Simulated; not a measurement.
C: single-point calculation

- system: C (slab, 2 atoms in the cell)
- method: DFT PBE+D3(BJ), scalar-relativistic, plane waves, PAW, PAW set soft_1, no spin polarisation

The structure derives from an entry of the Crystallography Open Database. Figures and captions count atoms from 1; the log counts them from 0 in places.

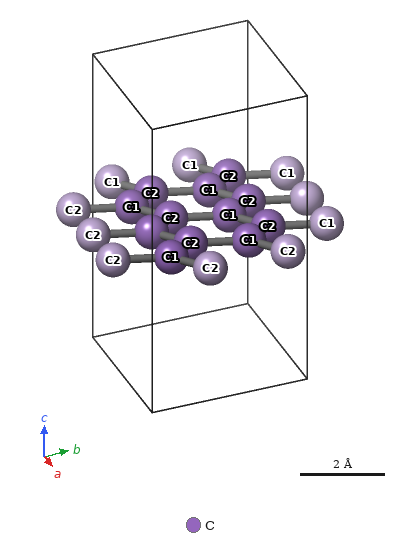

The input geometry (ball-and-stick view of the 3 × 2 repeat of the cell, with the vacuum cut short, seen slightly off an axis; neighbours outside the cell are drawn fainter; atoms are numbered from 1 in the order of the input). An atom can appear more than once, as a periodic image.

**Results in brief**

- outcome: converged
- electrons treated: 8
- free energy: −502.0482 eV
- vacuum level above the Fermi level, top face: 4.24 eV
- vacuum level above the Fermi level, bottom face: 4.24 eV
- Fermi energy: −4.240 eV
- gap on the k-point mesh: none (metallic)
- vacuum level above the Fermi level (upper face): 4.24 eV
- largest force (length of the vector): 0.020 eV/Å
- hardware: 1 thread of Arm Neoverse N1, 24 GiB of memory available, shared host
- wall time: 2.3 s
- peak memory: 0.3 GiB

**Input**
```yaml
crystal:
  lattice:
    - [2.4649574482, 0.0, 0.0]
    - [-1.2324787241, 2.1347157694, 0.0]
    - [0.0, 0.0, 26.0024170307]
  atoms:
    - { symbol: C, position: [0.6666666667, 0.3333333333, 0.4999767615] }
    - { symbol: C, position: [0.3333333333, 0.6666666667, 0.5000232385] }
  periodic: [true, true, false]
basis:
  ecutwfc: 420
kpoints:
  mp_grid: { grid: [9, 9, 1] }
hamiltonian:
  xc: pbe
  pseudopotentials: { kind: paw, paw: { folder: soft_1 } }
  dispersion: d3bj
scf:
  occupations: { method: gaussian, width: 0.1 }
output:
  forces: true
  stress: true
  eigenvalues: true
```

Launched with:
```bash
dft run input.yaml --threads 1 --pin off --max-ram 3072MiB --backend cpu --events-out ev --progress --plain --runs-dir out
```

**Output**
```
Engine: dft, aarch64-unknown-linux-gnu
Pseudopotentials: kind: paw
Pseudopotential: C, paw, valence charge 4, recommended cutoff 420 eV (normal), [file]
Functional definition: PBE
  parameter kappa = 0.804
  parameter beta = 0.06672455060314922
  exchange = pbe_x(kappa = kappa, mu = beta*pi^2/3)
  correlation = pbe_c(beta = beta)
Crystal: 2 atoms, lattice volume = 136.824 Å³
Basis set: ecut = 420 eV, 2577 PW (Γ), exchange–correlation on 36×36×360 points (8 copies of the dense FFT grid, shifted against one another)
Bands: 8, of which v1, the nominal top of the filled ones, is band 4 counted from 1 (3 counted from 0)
Symmetry: 12 space group operations
Space group: P-3m1 (ITA 164), of the structure as read, at distance tolerance 5.2e-5 Å
k-points: 12 of 81
Non-local potential: C, projectors of the file, l = 0: 2, l = 1: 2, l = 2: 1
PAW form: soft (Blöchl's): semilocal exchange-correlation on the pseudo side does not see the compensation charge
PAW one-centre angular grid: C, 110 points (default); XC on 64 Gauss nodes
Initial density: superposition of atomic densities (neutral atoms: chi_scale 0, normalization atom)
Initial wavefunctions: pseudopotential atomic-orbital guess
Functional: x = pbe(κ = 0.804, μ = 0.2195149727645171), c = pbe(β = 0.06672455060314922)
SCF iter   1: F=—  HF=-503.213745 eV  |F-HF|=—  |Δ(HF+E_count)|=         —  Δρ=4.60e-2  dr2=2.65e0  ethr=3.10e-3  ⟨swp⟩=9.2  Hψ=1044  notcnv=0
preconditioner: auto → LDOS  [metal: Δε(μ)=0.000 eV  Ē_g=18.596 eV  σ=0.100 eV  W_gap=0.00  n_scr=14 (ndim 8)  ℏωp=9.0 eV  f_vac=0.817  D(μ)=0.56/eV (n_scr^D=6)  β→1.0]
SCF iter   2: F=—  HF=-501.964040 eV  |F-HF|=—  |Δ(HF+E_count)|=    1.25e0  Δρ=1.12e-2  dr2=6.37e-2  ethr=3.10e-3  ⟨swp⟩=3.7  Hψ=376  notcnv=0
SCF iter   3: F=—  HF=-502.047268 eV  |F-HF|=—  |Δ(HF+E_count)|=   8.32e-2  Δρ=1.52e-3  dr2=4.14e-3  ethr=7.96e-4  ⟨swp⟩=4.5  Hψ=353  notcnv=0
SCF iter   4: F=—  HF=-502.047937 eV  |F-HF|=—  |Δ(HF+E_count)|=   6.69e-4  Δρ=2.73e-4  dr2=7.07e-5  ethr=5.18e-5  ⟨swp⟩=3.3  Hψ=219  notcnv=0
SCF iter   5: F=—  HF=-502.048235 eV  |F-HF|=—  |Δ(HF+E_count)|=   2.98e-4  Δρ=2.33e-5  dr2=5.73e-7  ethr=8.84e-7  ⟨swp⟩=3.0  Hψ=198  notcnv=0
SCF iter   6: F=-502.048241 eV  HF=-502.048241 eV  |F-HF|=1.12e-7  |Δ(HF+E_count)|=   5.87e-6  Δρ=1.89e-6  dr2=2.80e-9  ethr=1.25e-9  ⟨swp⟩=14.4  Hψ=1054  notcnv=0
SCF 1 converged in 6 iterations: F = -502.048241 eV  dr2 = 2.80e-9
  greatest PAW one-centre occupation: 0.673 electrons in one spin orbital (limit 2), on the C atom at site 1 (counted from 0), in its partial waves of l = 0
SCF converged after 6 iterations
Free energy (F): -502.048241 eV
Harris-Foulkes:  -502.048241 eV  (|F-HF|=1.12e-7)
Internal energy: -502.045455 eV  (E = F + TS)
E sigma→0 (E₀):  -502.046848 eV
Entropy (-TS):   -0.002786 eV (-1.393 meV/atom)
Fermi energy:    -4.240461 eV
--- Per-component energies (eV) ---
  E_band       = -107.151736
  E_kinetic    = 176.978359
  E_local      = -6741.088910  (includes V_loc(G=0)·N_el)
  E_nonlocal   = 46.874809
  E_hartree    = 3270.674426
  E_xc         = -93.867787
  E_vxc        = -115.577894  (∫ρ·V_xc dr)
  E_paw        = -200.199125  (= ΣΔE_a)
  E_vpaw       = -15.684897  (= ΣTr[D̂ρ^β])
  E_aug_tail   = 0.000033  (compensation charges beyond the density's cutoff)
  E_ewald      = 3038.759890
  E_disp       = -0.177150  (pairwise vdW)
  E_smearing   = -0.002786  (= −TS)
  E_closure    = 0.000000  (closes the sum)
  Σ components = -502.048241   (vs F -502.048241, Δ=0.00e0)
--- Forces (eV/Å), atoms counted from 1 ---
  atom   1  C      0.00000000     0.00000000     0.02025211
  atom   2  C      0.00000000    -0.00000000    -0.02025211
  max |Σ_I F_I| component: 3.70e-17 eV/Å
--- 2D stress c σ (N/m, compression-positive) ---
        0.186113      -0.000000       0.000000
       -0.000000       0.186113       0.000000
        0.000000       0.000000       0.000000
  P = ½ c Tr σ = 0.1861 N/m
--- Band table (eV; the first three rows and the last of 12) ---
  k-point 0: bands = ["-23.7772", "-11.8720", "-7.2843", "-7.2843", "-0.9828 (-0.9829°)", "-0.2118 (-0.2202°)", "0.3812", "0.5759"]
  k-point 1: bands = ["-23.4860", "-11.5234", "-8.4014", "-7.8579", "-0.5866 (-0.5867°)", "0.1900 (0.1819°)", "0.7870", "0.9804"]
  k-point 2: bands = ["-22.6178", "-10.9532", "-10.4959", "-9.0160", "0.6006 (0.6006°)", "1.3891 (1.3824°)", "2.0044", "2.1904"]
  k-point 11: bands = ["-16.8520", "-16.8520", "-14.8200", "-4.2405", "-4.2405", "6.3778", "8.6357", "8.6357"]
  ° read free of the cell's end (the report's vacuum.weakly_bound_levels)
```

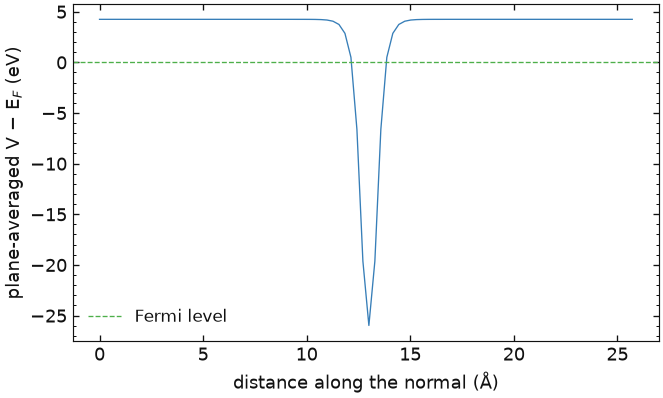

Plane average of the electrostatic potential energy of an electron across the cell, from the Fermi level. The vacuum level lies 4.24 eV above the Fermi level.
